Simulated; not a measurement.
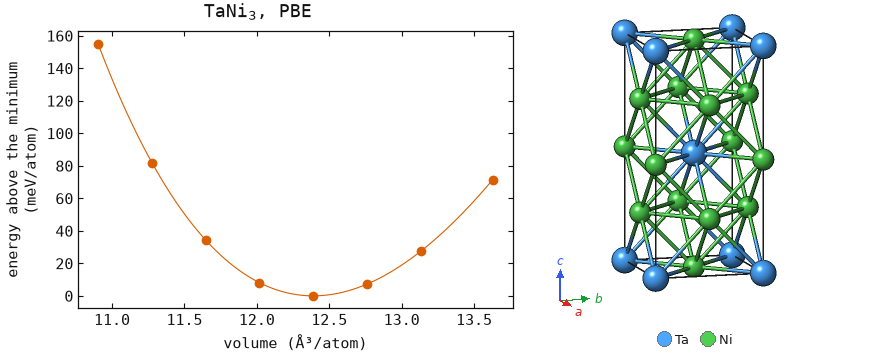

Plotted: energy above the minimum against volume for TaNi₃, space group I4/mmm (No. 139). The conventional cell is drawn beside the plot.

The given structure:
```
Ta Ni
1.0
    -1.81816    1.81816    3.74804
     1.81816   -1.81816    3.74804
     1.81816    1.81816   -3.74804
Ta Ni
1 3
Direct
  0.00000 0.00000 0.00000
  0.50000 0.50000 0.00000
  0.75000 0.25000 0.50000
  0.25000 0.75000 0.50000
```

Method: third-order Birch-Murnaghan fit to density functional energies at scaled volumes of the given relaxed cell, shape and atoms relaxed at each volume; energies count from the fitted minimum; plane waves with PAW datasets, Γ-centred k mesh. Level: PBE, no spin polarisation.

wave cutoff 420 eV; k mesh 18×18×18; occupations Gaussian; smearing width 0.1 eV.

From this curve and the settings, what does the calculation give for the pressure at the same points?

The pressure falls from 37.61 GPa at volume 10.903 Å³/atom to −16.90 GPa at 13.629 Å³/atom, and changes sign near 12.39 Å³/atom.

```tsv
volume (Å³/atom)	pressure (GPa)
10.903	37.61
11.275	25.74
11.647	15.70
12.018	7.20
12.390	0.00
12.762	-6.09
13.133	-11.25
13.629	-16.90
```

Note: no spin polarisation, a magnetic state may lie lower.

Wall-clock times with 4 atoms in the input, where recorded: PBE fixed-volume relaxation (7 runs), 31 to 48 s each; PBE cell relaxation, 50 s. They ran on 4 threads of Arm Neoverse V1. Launch command: `dft run input.yaml --threads 4 --pin off --max-ram 8192MiB --backend cpu --events-out ev --progress --plain --runs-dir out`. This isn't a like-for-like benchmark. The hosts were shared, and the program was a development build.
